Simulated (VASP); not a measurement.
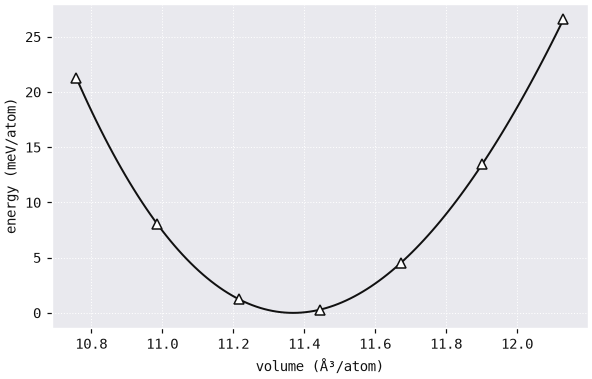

Plotted: energy against volume.

Calculation (VASP 6.6.1): plane-wave DFT, no spin polarisation; energies at scaled volumes of the given cell, shape and fractions fixed, counted from the fit's minimum, third-order Birch-Murnaghan fit. Level: PBEsol.

For which of these solids was it computed?
A. PbI₂, P-3m1 (No. 164)
B. Bi₂Te₃, R-3m (No. 166)
C. CaO, Fm-3m (No. 225)
D. GaN, F-43m (No. 216)

Answer. D, GaN: energy from 0.28 meV/atom to 26.60 meV/atom, V0 11.37 Å³/atom, B0 188 GPa. The others give: PbI₂, energy from 0.03 meV/atom to 15.70 meV/atom, V0 41.9 Å³/atom, B0 27.2 GPa; CaO, energy from 0.03 meV/atom to 26.67 meV/atom, V0 13.64 Å³/atom, B0 115 GPa; Bi₂Te₃, energy from 0.53 meV/atom to 24.95 meV/atom, V0 33.52 Å³/atom, B0 53.5 GPa.

For Bi₂Te₃, limits of the calculation: spin-orbit coupling left out, heavy elements; shape and atomic fractions are frozen while scaling, which makes layered, chain and framework solids too stiff.

For PbI₂, limits of the calculation: spin-orbit coupling left out, heavy elements; shape and atomic fractions are frozen while scaling, which makes layered, chain and framework solids too stiff.

Wall-clock times with 2 to 5 atoms in the input: PBEsol single point (4 runs), 14 s to 7.6 min each; PBEsol equation of state (28 runs), 12 s to 61 min each. They ran on 1 to 2 MPI ranks of Intel Xeon 6975P-C (Granite Rapids) or Intel Xeon Platinum 8375C (Ice Lake). Each time covers all that its run computed. The hosts were shared, so the times are rough.
